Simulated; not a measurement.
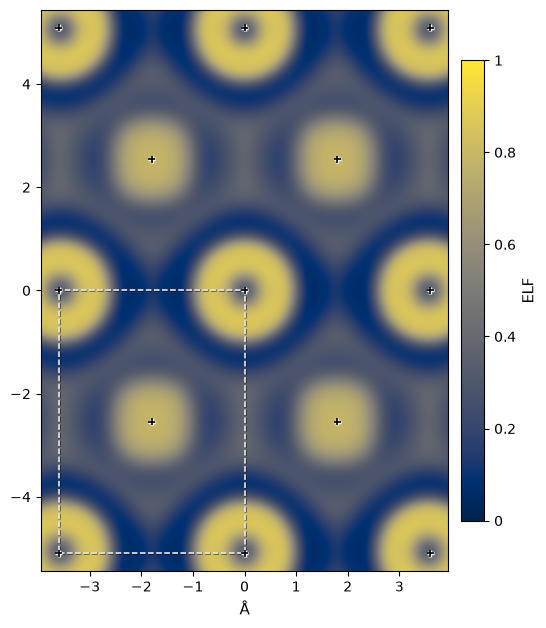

The electron localisation function on a plane through atoms (crosses mark nuclei in the plane).

Level of theory: DFT, PAW plane waves, PBE.

Candidates:
A. YRh, a = 3.60 Å, b = 3.60 Å, c = 3.60 Å, α = 90.00°, β = 90.00°, γ = 90.00°. Space group Pm-3m; built by placing these elements on a known structure type; computed pressure about −11 GPa in this cell; computed without spin polarisation.
B. KMnF₃, a = 4.17 Å, b = 4.18 Å, c = 4.51 Å, α = 91.28°, β = 91.42°, γ = 90.23°. Space group P1; a generated structure, not necessarily the stable one; not relaxed (largest force 0.8 eV/Å); computed pressure about −9 GPa in this cell; computed without spin polarisation; not the lowest SCF solution found, which lies 608 meV/atom lower.
C. ZrSiRu, a = 6.73 Å, b = 6.73 Å, c = 3.70 Å, α = 90.00°, β = 90.00°, γ = 120.00°. Space group P-62m; not relaxed (largest force 0.5 eV/Å); computed without spin polarisation.

Q: Which candidate gave the map?

A: Candidate A: YRh on the (101) plane of the conventional cell, which holds Y and Rh. Y–Rh (3.12 Å): the ELF is about 0.20 at the midpoint: no localised pair shows between them.

Cost: 3 timed runs behind this (inputs of 2 to 9 atoms) needed 11 s to 2.7 min of wall time each, on one thread (processor not recorded). The program was a development build.
